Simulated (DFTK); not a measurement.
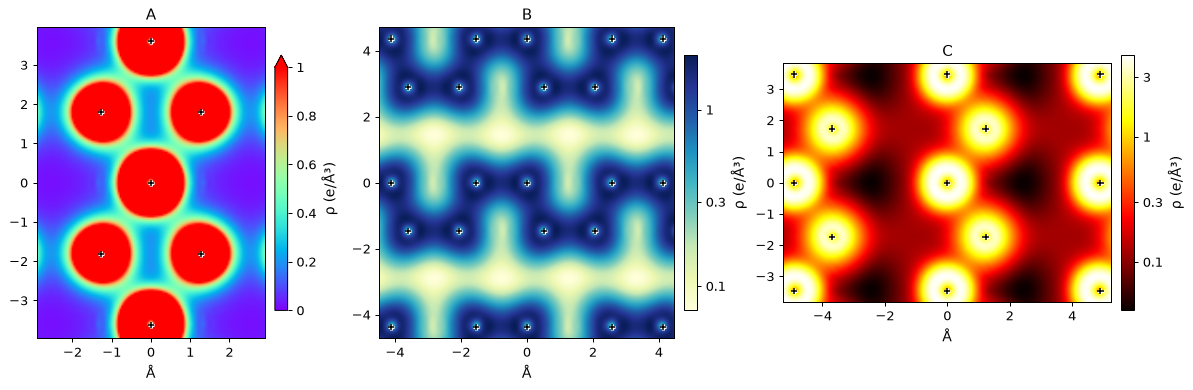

The valence electron density of 3 systems, each on a plane through atoms (crosses mark nuclei in the plane).

Computed with Kohn-Sham DFT of a periodic cell, PBEsol, dojo.nc.sr.PBEsol.v0_4_1.standard.upf (DFTK 0.8.2).

System 1: HfO2, the (110) plane of the conventional cell. Space group Fm-3m; computed pressure about −13 GPa in this cell.

```xyz
12
Lattice="5.1150 0.0000 0.0000 0.0000 5.1150 0.0000 0.0000 0.0000 5.1150" Properties=species:S:1:pos:R:3 pbc="T T T"
Hf    0.0000    0.0000    0.0000
Hf    2.5575    2.5575    0.0000
Hf    2.5575    0.0000    2.5575
Hf    0.0000    2.5575    2.5575
O     3.8363    1.2788    1.2788
O     1.2788    3.8363    1.2788
O     1.2788    1.2788    3.8363
O     3.8363    3.8363    3.8363
O     1.2788    1.2788    1.2788
O     3.8363    3.8363    1.2788
O     3.8363    1.2788    3.8363
O     1.2788    3.8363    3.8363
```

System 2: C, the (110) plane of the conventional cell. Space group P6₃/mmc.

```yaml
crystal:
  lattice:
    - [2.52210, 0.00000, 0.00000]
    - [-1.26105, 2.18420, 0.00000]
    - [0.00000, 0.00000, 4.11860]
  atoms:
    - { symbol: C, position: [0.66667, 0.33333, 0.93750] }
    - { symbol: C, position: [0.33333, 0.66667, 0.43750] }
    - { symbol: C, position: [0.66667, 0.33333, 0.56250] }
    - { symbol: C, position: [0.33333, 0.66667, 0.06250] }
```

System 3: HfN, the (011) plane of the conventional cell. Space group F-43m; a cell that goes back to a database of computed crystals (as listed there, or changed since), not necessarily the ambient phase; computed pressure about −6 GPa in this cell.

> Match each panel to its system.

Panel A is system 1, HfO2: the plane holds Hf and O. Hf–O (2.21 Å): ρ is about 0.49 e/Å³ halfway. Panel B is system 2, C: the plane holds C. C–C (1.54 Å): ρ at the midpoint is about 1.6 e/Å³. Panel C is system 3, HfN: the plane holds Hf and N. Hf–N (2.13 Å): the density is about 0.65 e/Å³ at the midpoint.

Cost: 3 timed runs behind this (PBEsol single point; inputs of 2 to 4 atoms) took 61 s to 2.4 min of wall time each, on one thread of Intel Xeon 6975P-C (Granite Rapids). Launch command: `julia --threads=1 run.jl`. The hosts were shared with other jobs.
